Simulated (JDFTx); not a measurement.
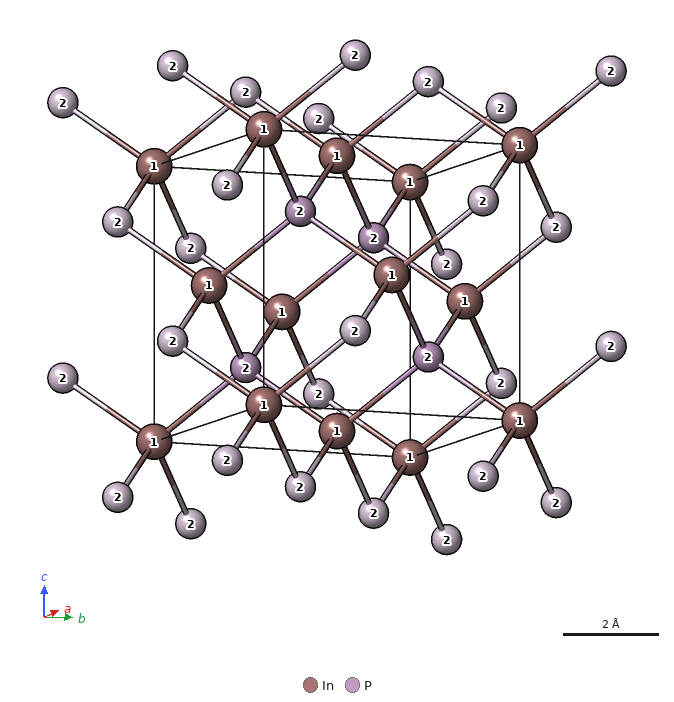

The structure as given in the input (ball-and-stick view of the cell 4 times as large as that of the calculation, set on its symmetry axes, seen at an oblique angle; neighbours outside the cell are drawn fainter; atoms are numbered from 1 in the order of the input). Near neighbours in the crystal (not all of them lie inside the picture): In has 4 P at 2.54 Å; P has 4 In at 2.54 Å.

# Converge calculation, with input and output: InP

System: InP (F-43m, 2 atoms in the cell).
Method: Kohn-Sham DFT of a periodic cell, PBE, PseudoDojo-SR-PBE-0.5-stringent, no spin polarisation (JDFTx 1.7.0 (patched build)).

The structure derives from an entry of the Crystallography Open Database.

## Input
```
lattice \
    0.0000000000     5.5378424082     5.5378424082 \
    5.5378424082     0.0000000000     5.5378424082 \
    5.5378424082     5.5378424082     0.0000000000
coords-type Lattice
ion In     0.0000000000     0.0000000000     0.0000000000 1
ion P      0.7500000000     0.7500000000     0.7500000000 1

ion-species pseudo/In.upf
ion-species pseudo/P.upf
elec-cutoff 41 328
elec-ex-corr gga-PBE
kpoint-folding 3 3 3
elec-smearing Fermi 0.0018374661
elec-n-bands 19
electronic-SCF nIterations 100 energyDiffThreshold 1e-09
electronic-minimize nIterations 30 energyDiffThreshold 1e-7
converge-empty-states yes
forces-output-coords Cartesian

dump-name run.$VAR
dump End Ecomponents EigStats BandEigs Kpoints Forces Stress
```

Machine: 1 thread of Arm Neoverse V1, 24 GiB of memory available, shared host.

Run as:
```bash
jdftx -c 1 -i InP.in -o InP.out
```

## Output
```
*************** JDFTx 1.7.0 (patched build) ***************

Input parsed successfully to the following command list (including defaults):
[... the input with its defaults ...]

---------- Setting up symmetries ----------

Found 48 point-group symmetries of the bravais lattice
Found 24 space-group symmetries with basis
Applied RMS atom displacement 0 bohrs to make symmetries exact.

---------- Initializing the Grid ----------
R =
[            0      5.53784      5.53784  ]
[      5.53784            0      5.53784  ]
[      5.53784      5.53784            0  ]
unit cell volume = 339.666
G =
[  -0.567295   0.567295   0.567295  ]
[   0.567295  -0.567295   0.567295  ]
[   0.567295   0.567295  -0.567295  ]
Minimum fftbox size, Smin = [  64  64  64  ]
Chosen fftbox size, S = [  64  64  64  ]

---------- Initializing tighter grid for wavefunction operations ----------
R =
[            0      5.53784      5.53784  ]
[      5.53784            0      5.53784  ]
[      5.53784      5.53784            0  ]
unit cell volume = 339.666
G =
[  -0.567295   0.567295   0.567295  ]
[   0.567295  -0.567295   0.567295  ]
[   0.567295   0.567295  -0.567295  ]
Minimum fftbox size, Smin = [  48  48  48  ]
Chosen fftbox size, S = [  48  48  48  ]

---------- Exchange Correlation functional ----------
Initalized PBE GGA exchange.
Initalized PBE GGA correlation.

---------- Setting up pseudopotentials ----------
Width of ionic core gaussian charges (only for fluid interactions / plotting) set to 0

Reading pseudopotential file 'pseudo/In.upf':
  'In' pseudopotential, 'PBE' functional
  Generated using ONCVPSP code by D. R. Hamann
  21 valence electrons, 5 orbitals, 6 projectors, 1001 radial grid points, with lMax = 2
    4S    l: 0   occupation:  2.0   eigenvalue: -4.397411
    4P    l: 1   occupation:  6.0   eigenvalue: -2.871232
    4D    l: 2   occupation: 10.0   eigenvalue: -0.684392
    5S    l: 0   occupation:  2.0   eigenvalue: -0.301765
    5P    l: 1   occupation:  1.0   eigenvalue: -0.092561
  Core radius for overlap checks: 1.60 bohrs.

Reading pseudopotential file 'pseudo/P.upf':
  'P' pseudopotential, 'PBE' functional
  Generated using ONCVPSP code by D. R. Hamann
  5 valence electrons, 2 orbitals, 6 projectors, 1001 radial grid points, with lMax = 2
    3S    l: 0   occupation:  2.0   eigenvalue: -0.513364
    3P    l: 1   occupation:  3.0   eigenvalue: -0.202372
  Core radius for overlap checks: 1.66 bohrs.

Initialized 2 species with 2 total atoms.

Folded 1 k-points by 3x3x3 to 27 k-points.

---------- Setting up k-points, bands, fillings ----------
Adding inversion symmetry to k-mesh for non-inversion-symmetric unit cell.
Reduced to 4 k-points under symmetry.
Computing the number of bands and number of electrons
Calculating initial fillings.
nElectrons:  26.000000   nBands: 19   nStates: 4

----- Setting up reduced wavefunction bases (one per k-point) -----
average nbasis = 4264.704 , ideal nbasis = 4259.136

---------- Setting up ewald sum ----------
Optimum gaussian width for ewald sums = 2.515192 bohr.
Real space sum over 1331 unit cells with max indices [  5  5  5  ]
Reciprocal space sum over 2197 terms with max indices [  6  6  6  ]

---------- Allocating electronic variables ----------
Initializing wave functions:  linear combination of atomic orbitals
Note: number of bands (19) exceeds available atomic orbitals (17)
In pseudo-atom occupations:   s ( 2 2 )  p ( 6 1 )  d ( 10 )
P pseudo-atom occupations:   s ( 2 )  p ( 3 )
	FillingsUpdate:  mu: +0.349097197  nElectrons: 26.000000
LCAOMinimize: Iter:   0  F: -197.0036447271429552  |grad|_K:  7.759e-03  alpha:  1.000e+00
	FillingsUpdate:  mu: +0.326432097  nElectrons: 26.000000
LCAOMinimize: Iter:   1  F: -197.0254855532085969  |grad|_K:  3.348e-04  alpha:  4.683e-01  linmin: -2.453e-01  cgtest:  9.264e-01
LCAOMinimize: Encountered beta<0, resetting CG.
[... 5 lines of inner loops ...]
LCAOMinimize: Iter:   4  F: -197.0255276387677839  |grad|_K:  4.216e-07  alpha:  8.996e-01  linmin:  2.595e-04  cgtest: -6.969e-03
	FillingsUpdate:  mu: +0.325693776  nElectrons: 26.000000
LCAOMinimize: Iter:   5  F: -197.0255276388440109  |grad|_K:  1.193e-07  alpha:  5.716e-01  linmin: -1.864e-02  cgtest:  1.006e-01
LCAOMinimize: Converged (|Delta F|<1.000000e-06 for 2 iters).

-------- Electronic minimization -----------
Will mix electronic density at each iteration.
	FillingsUpdate:  mu: +0.325693776  nElectrons: 26.000000
	FillingsUpdate:  mu: +0.317332531  nElectrons: 26.000000
SCF: Cycle:  0   F: -197.061657107489708   dF: -3.613e-02   |Residual|: 4.710e-02   |deigs|: 9.228e-02
	FillingsUpdate:  mu: +0.318647941  nElectrons: 26.000000
SCF: Cycle:  1   F: -197.062856441980813   dF: -1.199e-03   |Residual|: 2.639e-02   |deigs|: 1.323e-02
	FillingsUpdate:  mu: +0.321495931  nElectrons: 26.000000
SCF: Cycle:  2   F: -197.063043395047515   dF: -1.870e-04   |Residual|: 5.047e-03   |deigs|: 6.238e-03
	FillingsUpdate:  mu: +0.322525327  nElectrons: 26.000000
SCF: Cycle:  3   F: -197.063061365814121   dF: -1.797e-05   |Residual|: 2.033e-03   |deigs|: 6.349e-04
	FillingsUpdate:  mu: +0.323240570  nElectrons: 26.000000
SCF: Cycle:  4   F: -197.063065779107376   dF: -4.413e-06   |Residual|: 9.072e-04   |deigs|: 7.980e-04
	FillingsUpdate:  mu: +0.323265768  nElectrons: 26.000000
SCF: Cycle:  5   F: -197.063066361721326   dF: -5.826e-07   |Residual|: 2.093e-04   |deigs|: 1.697e-04
	FillingsUpdate:  mu: +0.323270541  nElectrons: 26.000000
SCF: Cycle:  6   F: -197.063066437995730   dF: -7.627e-08   |Residual|: 8.515e-05   |deigs|: 6.954e-05
	FillingsUpdate:  mu: +0.323273985  nElectrons: 26.000000
SCF: Cycle:  7   F: -197.063066453423914   dF: -1.543e-08   |Residual|: 2.549e-05   |deigs|: 1.051e-05
	FillingsUpdate:  mu: +0.323275867  nElectrons: 26.000000
SCF: Cycle:  8   F: -197.063066457669294   dF: -4.245e-09   |Residual|: 1.374e-05   |deigs|: 8.529e-06
	FillingsUpdate:  mu: +0.323276808  nElectrons: 26.000000
SCF: Cycle:  9   F: -197.063066459158392   dF: -1.489e-09   |Residual|: 1.364e-05   |deigs|: 3.838e-06
	FillingsUpdate:  mu: +0.323276459  nElectrons: 26.000000
SCF: Cycle: 10   F: -197.063066459726826   dF: -5.684e-10   |Residual|: 5.970e-06   |deigs|: 3.623e-06
	FillingsUpdate:  mu: +0.323276432  nElectrons: 26.000000
SCF: Cycle: 11   F: -197.063066459942519   dF: -2.157e-10   |Residual|: 1.675e-06   |deigs|: 2.663e-06
SCF: Converged (|Delta E|<1.000000e-09 for 2 iters).

Setting wave functions to eigenvectors of Hamiltonian
Converging empty states (this may take a while): |deigs|: 4.814e-06

# Stress tensor in Cartesian coordinates [Eh/a0^3]:
[ -0.000143173            0            0  ]
[            0 -0.000143173            0  ]
[            0            0 -0.000143173  ]

# Ionic positions in lattice coordinates:
ion In   0.000000000000000   0.000000000000000   0.000000000000000 1
ion P   0.750000000000000   0.750000000000000   0.750000000000000 1

# Forces in Cartesian coordinates:
force In   0.000000000000000  -0.000000000000000   0.000000000000000 1
force P   0.000000000000000  -0.000000000000000   0.000000000000000 1

# Energy components:
   Eewald =     -104.0546168680205170
       EH =       74.5095366696740768
     Eloc =     -201.1117519314962010
      Enl =      -15.8412060480210268
      Exc =      -30.1551203920857205
 Exc_core =        9.3084146932682916
       KE =       70.2816816921458098
-------------------------------------
     Etot =     -197.0630621845353403
       TS =        0.0000042754071712
-------------------------------------
        F =     -197.0630664599425188

IonicMinimize: Iter:   0  F: -197.063066459942519  |grad|_K:  5.150e-36
IonicMinimize: Converged (|grad|_K<1.000000e-04).

#--- Lowdin population analysis ---
# oxidation-state In +0.322
# oxidation-state P -0.285

Dumping 'run.eigStats' ...
	eMin: -3.922166 at state 0 ( [ +0.000000 +0.000000 +0.000000 ] spin 0 )
	HOMO: +0.309864 at state 0 ( [ +0.000000 +0.000000 +0.000000 ] spin 0 )
	mu  : +0.323276
	LUMO: +0.334667 at state 0 ( [ +0.000000 +0.000000 +0.000000 ] spin 0 )
	eMax: +0.687300 at state 2 ( [ +0.000000 +0.333333 +0.333333 ] spin 0 )
	HOMO-LUMO gap: +0.024804
	Optical gap  : +0.024804 at state 0 ( [ +0.000000 +0.000000 +0.000000 ] spin 0 )
Done!
```

## Key numbers

| quantity | value |
| --- | --- |
| outcome | converged |
| space group (tolerance 0.01 Å) | F-43m (216) |
| electrons treated | 26 |
| free energy | −5362.3592 eV |
| Fermi energy | 8.797 eV |
| gap on the k-point mesh | 0.67 eV |
| pressure | 4.21 GPa |
| largest force (length of the vector) | under 0.001 eV/Å |
| wall time | 22 s |
| peak memory | 0.13 GiB |

## Remarks

Settings noted for this run: k_mesh set to [3, 3, 3]. The settings depart from the standard set-up of this series, which can bear on the numbers.
